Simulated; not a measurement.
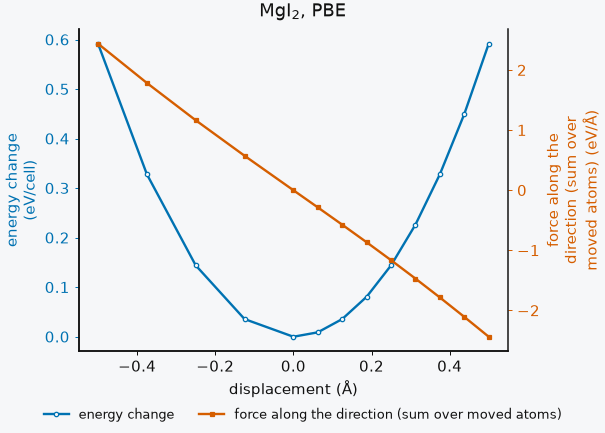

Computed with an electronic-structure code: all atoms of one element of a crystal moved along a line, all else fixed, by plane-wave density functional theory with PAW datasets, free energies less that of the undisturbed cell; scalar-relativistic. Level: PBE, no spin polarisation.

wave cutoff 420 eV; k mesh 6×6×4; occupations Gaussian; smearing width 0.05 eV; k shift (0, 0, 0) (mesh steps); start as given; moved element I; direction (−0.5065, −0.2924, 0.8112) (Cartesian unit vector).

The given structure:
```
CELL_PARAMETERS angstrom
4.15370 0.00000 0.00000
-2.07685 3.59721 0.00000
0.00000 0.00000 6.86200
ATOMIC_POSITIONS crystal
Mg 0.00000 0.00000 0.00000
I 0.33333 0.66667 0.75763
I 0.66667 0.33333 0.24237
```

Caption: Energy change and force along the direction (sum over moved atoms) against displacement for MgI₂, space group P-3m1 (No. 164).

The points at displacement −0.375, −0.125, 0.25 and 0.5 follow from computed ones by symmetry.

The energy rises on both sides of the starting structure, which is therefore the lowest of these points. The energy change is 0.5917 eV/cell at displacement −0.5000 Å and 0.5917 eV/cell at 0.5000 Å; the lowest computed point is at displacement 0.0000 Å (0.0000 eV/cell). The force along the direction (sum over moved atoms) falls from 2.44 eV/Å at displacement −0.5000 Å to −2.44 eV/Å at 0.5000 Å, and changes sign near 0.00 Å. The harmonic force constant k (E = k x²/2 near the start) is 4.56 eV/Å².

Caveats: reference crystal is not relaxed.

Run times: 9 of the runs behind this (PBE single point; inputs of 3 atoms) took 3.8 to 13 s of wall time each (median 8.8 s), on one thread of Arm Neoverse V1 or Arm Neoverse V2. Launch command: `dft run input.yaml --threads 1 --pin off --max-ram 2560MiB --backend cpu --events-out ev --progress --plain --runs-dir out`. The hosts were shared, so the times are rough. The program was a development build.
